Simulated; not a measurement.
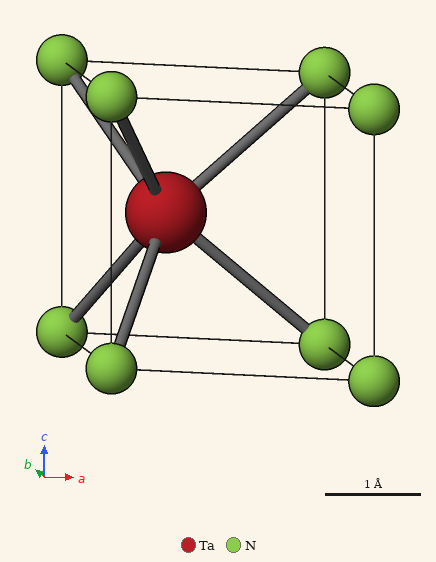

Phonons of solid TaN relaxed at 4 GPa, space group P-6m2 (No. 187), at the zone centre. Style: ball-and-stick. Shown: the cell of the calculation, slightly off an axis.

Theory: DFT PBE, scalar-relativistic, plane waves, PAW.

Input
```yaml
crystal:
  lattice:
    - [2.9383986611, 0.0, 0.0]
    - [-1.4691993306, 2.544727887, 0.0]
    - [0.0, 0.0, 2.887515405]
  atoms:
    - { symbol: Ta, position: [0.3333333333, 0.6666666667, 0.5] }
    - { symbol: "N", position: [0.0, 0.0, 0.0] }
basis:
  ecutwfc: 420
kpoints:
  mp_grid: { grid: [18, 18, 14] }
hamiltonian:
  xc: pbe
scf:
  occupations: { method: fermi_dirac, width: 0.15 }
output:
  eigenvalues: true
phonons:
  method: dfpt
  eigenvectors: true
```

Run as
```bash
dft run input.yaml --threads 1 --pin off --max-ram 3072MiB --backend cpu --events-out ev --progress --plain --runs-dir out
```

The frequencies depend somewhat on the k-mesh and the smearing.

> List the optical modes.

The calculation's cell holds 2 atoms, so there are 3 optical modes, in 2 levels. The optical modes span E′ + A₂″. No level is unstable.

```json
{"level": "1", "symmetry": "E′", "frequency (cm⁻¹)": "521", "activity": "infrared- and Raman-active"}
{"level": "2", "symmetry": "A₂″", "frequency (cm⁻¹)": "544", "activity": "infrared-active"}
```

In this calculation the crystal has no gap, so free carriers would screen its infrared response.

The modes drawn as arrows (one member of each degenerate set):

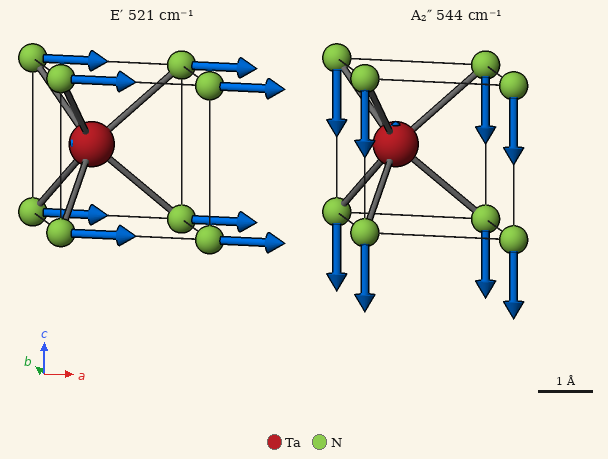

The PBE phonon run behind this took 80 s of wall time on one thread of Arm Neoverse V1, with a peak memory of 0.85 GiB. The host was shared, and the program was a development build.
